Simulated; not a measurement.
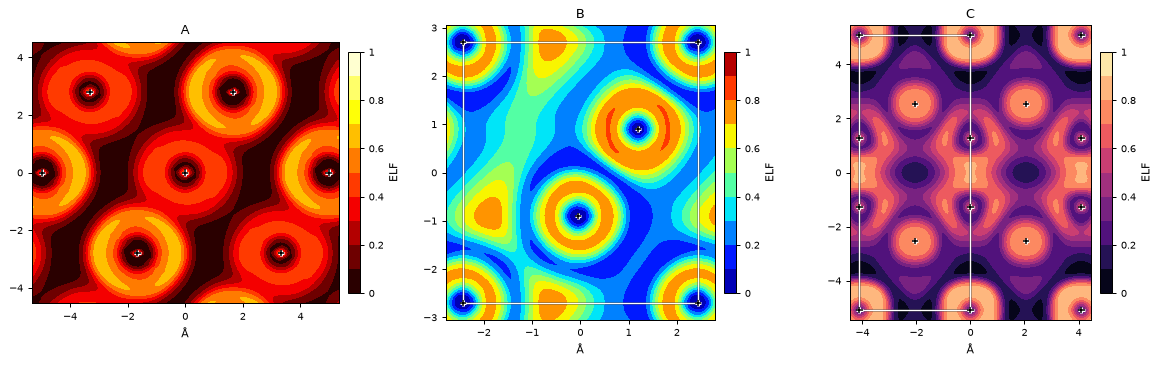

The ELF of 3 systems, each on a plane through atoms (crosses mark nuclei in the plane).

The calculation used Kohn-Sham DFT of a periodic cell, PBE, built-in PAW.

System 1: BiTe, the (110) plane of the conventional cell. Space group R-3m; a structure from a database of computed crystals, not necessarily the ambient phase.

```yaml
crystal:
  lattice:
    - [4.84542, 0.00000, 0.00000]
    - [-2.42271, 4.19625, 0.00000]
    - [0.00000, 0.00000, 9.95188]
  atoms:
    - { symbol: Bi, position: [0.33333, 0.66667, 0.16667] }
    - { symbol: Bi, position: [0.00000, 0.00000, 0.50000] }
    - { symbol: Bi, position: [0.66667, 0.33333, 0.83333] }
    - { symbol: Te, position: [0.00000, 0.00000, 0.00000] }
    - { symbol: Te, position: [0.66667, 0.33333, 0.33333] }
    - { symbol: Te, position: [0.33333, 0.66667, 0.66667] }
```

System 2: PrSi2Rh2, the (100) plane of the conventional cell. Space group I4/mmm; a structure from a database of computed crystals, not necessarily the ambient phase; not relaxed (largest force 0.6 eV/Å); computed pressure about −2 GPa in this cell; no Hubbard U on the f states and no spin–orbit coupling.

```
Pr Rh Si
1.0
     4.10648    0.00000    0.00000
     0.00000    4.10648    0.00000
     0.00000    0.00000   10.18233
Pr Rh Si
2 4 4
Direct
  0.00000 0.00000 0.00000
  0.50000 0.50000 0.50000
  0.50000 0.00000 0.25000
  0.00000 0.50000 0.75000
  0.00000 0.50000 0.25000
  0.50000 0.00000 0.75000
  0.00000 0.00000 0.37338
  0.50000 0.50000 0.87338
  0.00000 0.00000 0.62662
  0.50000 0.50000 0.12662
```

System 3: Ta2N, the (110) plane of the conventional cell. Space group P-3m1; a structure from a database of computed crystals, not necessarily the ambient phase.

```
Ta N
1.0
     3.11286    0.00000    0.00000
    -1.55643    2.69582    0.00000
     0.00000    0.00000    4.86984
Ta N
2 1
Direct
  0.33333 0.66667 0.25471
  0.66667 0.33333 0.74529
  0.00000 0.00000 0.00000
```

Which map belongs to which system?

Panel A is system 1, BiTe: the plane holds Bi and Te. Bi–Te (3.25 Å): the ELF peaks at about 0.60 in the valence shell of Te, 1.3 Å from its nucleus, and drops to about 0.35 between the two atoms. Panel B is system 3, Ta2N: the plane holds Ta and N. Ta–N (2.18 Å): the ELF peaks at about 0.80 in the valence shell of N, 0.6 Å from its nucleus, and drops to about 0.15 between the two atoms; no shared electron pair shows on this line. Panel C is system 2, PrSi2Rh2: the plane holds Pr, Rh and Si. Si–Rh (2.41 Å): the ELF peaks at about 0.65 in the valence shell of Si, 0.9 Å from its nucleus, and is about 0.40 at the midpoint.

Time and hardware: 3 timed runs behind this (PBE single point; inputs of 2 to 5 atoms) took 4.6 to 5 s of wall time each, on 2 threads of Intel Xeon 6975P-C (Granite Rapids) or Intel Xeon at 2.5 GHz (Skylake/Cascade Lake). Launch command: `dft run input.yaml --threads 2 --pin off --max-ram 5632MiB --backend cpu --events-out ev --progress --plain --runs-dir out`. The hosts were shared, and the program was a development build.
